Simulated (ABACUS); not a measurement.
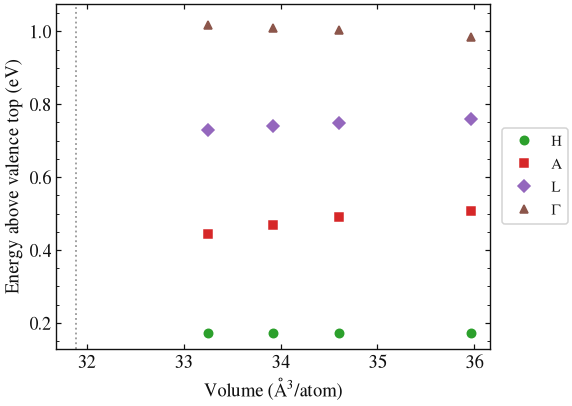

Lowest conduction level at each named k point, counted from the valence-band top at H. One run is left out (dotted line).

System: Te, space group P3_121 (No. 152), 3 atoms in the cell. The cell is scaled at fixed shape and fractional positions. At 33.93 Å³/atom, a = 4.454 Å, c = 5.924 Å (hexagonal axes). ABACUS; PW91, PseudoDojo NC SR 0.4.1 PBE standard, no spin polarisation, no spin-orbit coupling, 6×6×4 k mesh, 1129 eV cutoff.

```csv
volume,H (eV),A (eV),L (eV),Γ (eV)
33.25 Å³/atom,0.17,0.44,0.73,1.02
33.93 Å³/atom,0.17,0.47,0.74,1.01
34.60 Å³/atom,0.17,0.49,0.75,1.00
35.96 Å³/atom,0.17,0.51,0.76,0.98
```

Question: Fill in the row for 31.89 Å³/atom.

Answer: Fits through the other points against the logarithm of the volume give 0.17 eV at H, 0.41 eV at A, 0.71 eV at L and 1.04 eV at Γ (straight lines). The run itself gives 0.17, 0.38, 0.70 and 1.03 eV, within 0.03 eV of the estimates.

Question: Which of these conduction levels is lowest, and does that change?

Answer: The lowest is the one at H, over the whole range, so among these points the gap stays direct.

The potentials were made for another functional. Spin-orbit coupling is left out, which matters for Te and can close so small a gap. LDA, GGA and most meta-GGA functionals understate gaps.

Wall times with 3 atoms in the input: PW91 equation of state (4 runs), 20 to 32 s each; PW91 band structure, 37 s. They ran on 4 MPI ranks of AMD EPYC 7R13 (Zen 3). The times give a sense of scale, and aren't a controlled comparison. The hosts were shared, so the times are rough.
